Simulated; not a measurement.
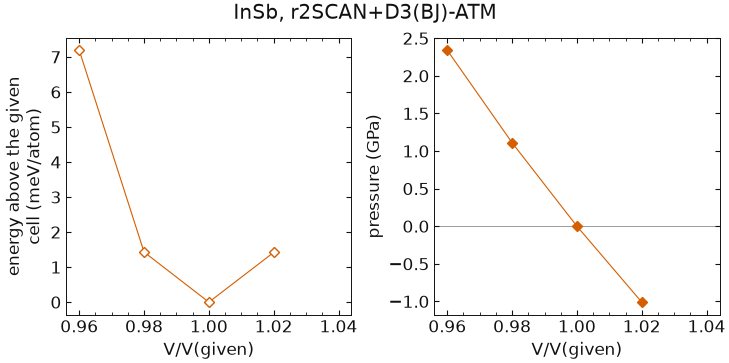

The picture above shows the energy above the given cell and pressure against V/V(given) for InSb, space group Pmmn (No. 59).

Cell as given: a = 5.725 Å, b = 5.751 Å, c = 3.299 Å, α = 90.00°, β = 90.00°, γ = 90.00°; 4 atoms.

How it was computed, with an electronic-structure code: plane-wave density functional theory, PAW datasets, Gaussian smearing 0.05 eV: equation of state, the given zero-pressure cell scaled in volume with shape and atoms relaxed (as far as symmetry leaves them free). Level: r2SCAN with D3(BJ)-ATM, no spin polarisation. The state reached is without moments.

- exact exchange fraction: 0
- fraction rule: fixed
- exchange screening: 0 1/Å
- wave cutoff: 500 eV
- k mesh: 4×4×8

V(given) is 27.16 Å³/atom.

The point at V/V(given) 1.04 is left out of the plot. What does the calculation give there?

```
V/V(given)  energy above the given cell (meV/atom)  pressure (GPa)
      1.04                                    6.32           -1.87
```

Caveats: no spin-orbit coupling, which matters for these elements.

Timing: 5 of the runs behind this (inputs of 4 atoms) took 15 to 73 s of wall time each (median 30 s), on 4 threads of Arm Neoverse V1. The hosts were shared, so the times are rough. The program was a development build.
